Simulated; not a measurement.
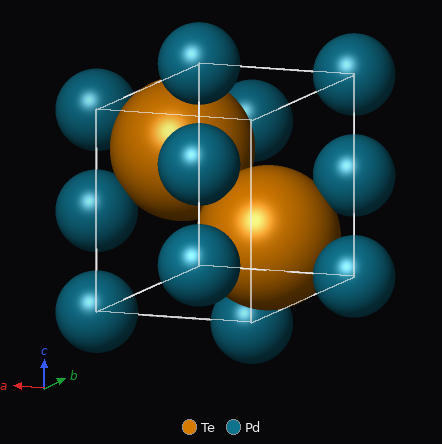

Drawn in the space-filling manner and seen from a general direction. Lines trace the edges of the conventional unit cell. Cell: a = 3.973 Å, b = 3.973 Å, c = 5.512 Å, α = 90.00°, β = 90.00°, γ = 120.00°.

- The formula is TePd.
- The lattice is primitive hexagonal and the space group P6_3/mmc (No. 194).
- In terms of structure types, this is nickel arsenide (NiAs) type.
- The cell has 4 atoms, namely 2 Te, 2 Pd.
- Te bonds to six Pd at about 2.7 Å. Around each Pd lie six Te in a distorted octahedral arrangement at about 2.7 Å. Some metal-metal contacts may not be counted.

The cell started as a structure as deposited in the Crystallography Open Database. The cell was then strained or its atoms displaced on purpose. An electronic-structure calculation with the program was run on it.

At this level of theory the cell isn't at rest (compressed, at 23 GPa), so its distances can differ from those at equilibrium, the more so the softer the solid.

Time and hardware: the PBE single point behind this (4 atoms in its input) took 31 s of wall time on one thread (processor not recorded). The command was `dft run input.yaml --threads 1 --pin off --max-ram 1331MiB --backend cpu --events-out ev --progress --plain --runs-dir out`. The program was a development build.
